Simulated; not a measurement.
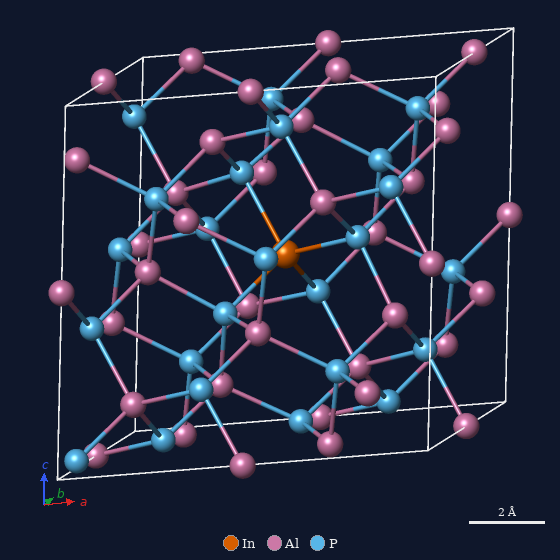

Ball-and-stick drawing of the structure, looking slightly off an axis. Atoms at the boundary of the supercell (the box) are drawn once for each face, edge or corner they touch. The host is AlP, in a cell of 48 sites, and the cell carries a charge of +1.

Q: Describe the defect.

A: Indium on an aluminium site (a substitutional impurity). It is bonded to four P in a tetrahedral arrangement at about 2.5 Å.

Method used: DFT PBE, scalar-relativistic, plane waves, PAW. It ran with a kinetic-energy cutoff of 420 eV, 2×2×2 k-mesh, Gaussian smearing of 0.01 eV, collinear spins.

Q: Does the cell have a net magnetic moment?

A: No net moment in this solution.

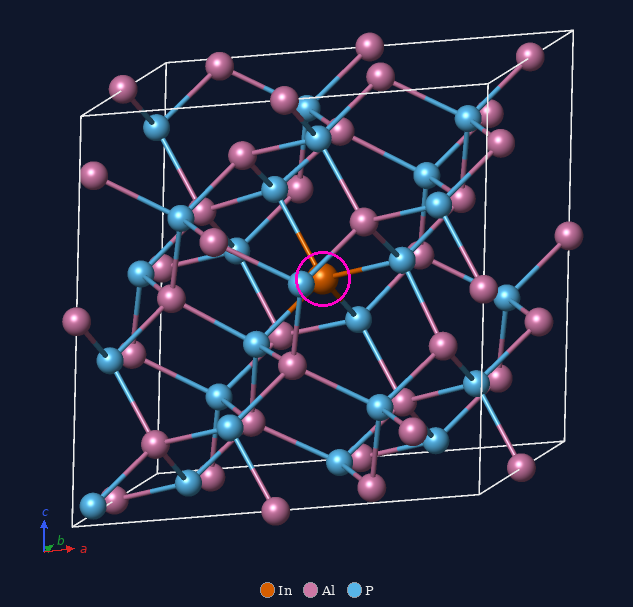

The same cell with a ring at the defect's site.

The atoms were relaxed in the host's cell with DFT PBE, scalar-relativistic, plane waves, PAW.

Timing: a run of the PBE relaxation behind this (48 atoms in its input) took 97 s of wall time on 4 threads of Arm Neoverse V1, with a peak memory of 2.9 GiB. The machine was shared, so the time is rough. The program was a development build.
